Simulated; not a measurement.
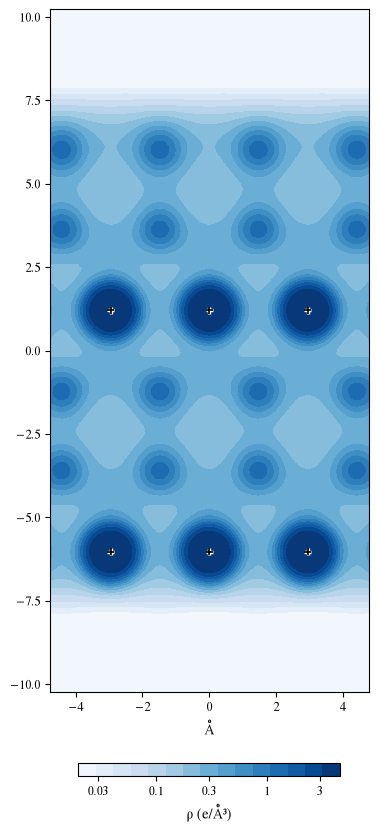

The valence charge density (pseudo) on a plane through atoms (crosses mark nuclei in the plane).

Theory: DFT PBEsol, scalar-relativistic, plane waves, PAW.

Candidates:
A. Ta (slab), a = 2.95 Å, b = 2.95 Å, c = 27.05 Å, α = 90.00°, β = 90.00°, γ = 120.00°. Changed on purpose from its base cell (repeats removed: -1).
B. Cu, a = 3.56 Å, b = 3.56 Å, c = 3.56 Å, α = 90.00°, β = 90.00°, γ = 90.00°. Space group Fm-3m; a cell that goes back to a database of computed crystals (as listed there, or changed since), not necessarily the ambient phase; computed without spin polarisation.
C. W, a = 4.00 Å, b = 4.00 Å, c = 4.00 Å, α = 90.00°, β = 90.00°, γ = 90.00°. Space group Fm-3m.

Which system is this?

Answer. Candidate A: Ta on the (100) plane of the calculation cell, a cut from vacuum to vacuum, which holds Ta. Ta–Ta (2.95 Å): ρ is about 0.28 e/Å³ halfway.

Timing: 3 timed runs behind this took 9.3 to 29 s of wall time each, on one thread of Arm Neoverse V1 or Intel Xeon Platinum 8259CL (Skylake/Cascade Lake). The hosts were shared with other jobs. The program was a development build.
